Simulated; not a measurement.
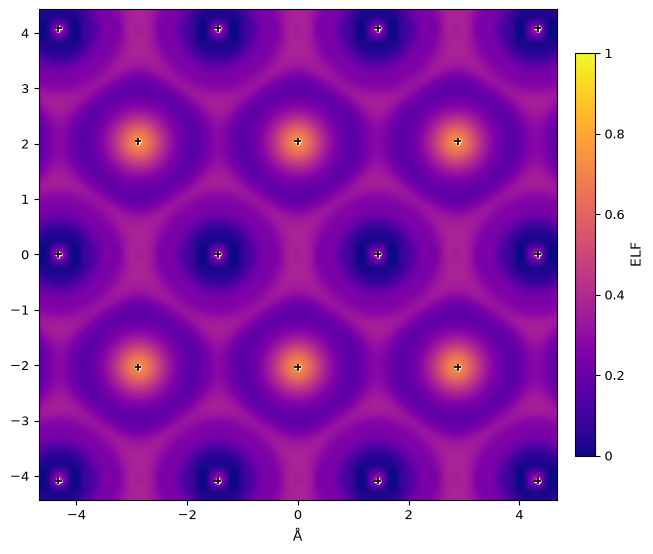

The electron localisation function on a plane through atoms (crosses mark nuclei in the plane).

Theory: DFT r2SCAN, scalar-relativistic, plane waves, PAW.

Candidates:
A. GaNi, a = 2.89 Å, b = 2.89 Å, c = 2.89 Å, α = 90.00°, β = 90.00°, γ = 90.00°. Space group Pm-3m; computed without spin polarisation.
B. TaO2, a = 4.97 Å, b = 4.97 Å, c = 2.85 Å, α = 90.00°, β = 90.00°, γ = 90.00°. Space group P4₂/mnm; a cell that goes back to a database of computed crystals (as listed there, or changed since), not necessarily the ambient phase.

Which candidate gave the map?

Answer. Candidate A: GaNi on the (011) plane of the conventional cell, which holds Ga and Ni. Ga–Ni (2.50 Å): the ELF is about 0.30 at the midpoint.

Time and hardware: of two timed runs behind this (r2SCAN single point), the shorter needed 6.4 s of wall time and the longer 8.5 s, on 1 to 2 threads of Intel Xeon 6975P-C (Granite Rapids). Shared hosts; development build.
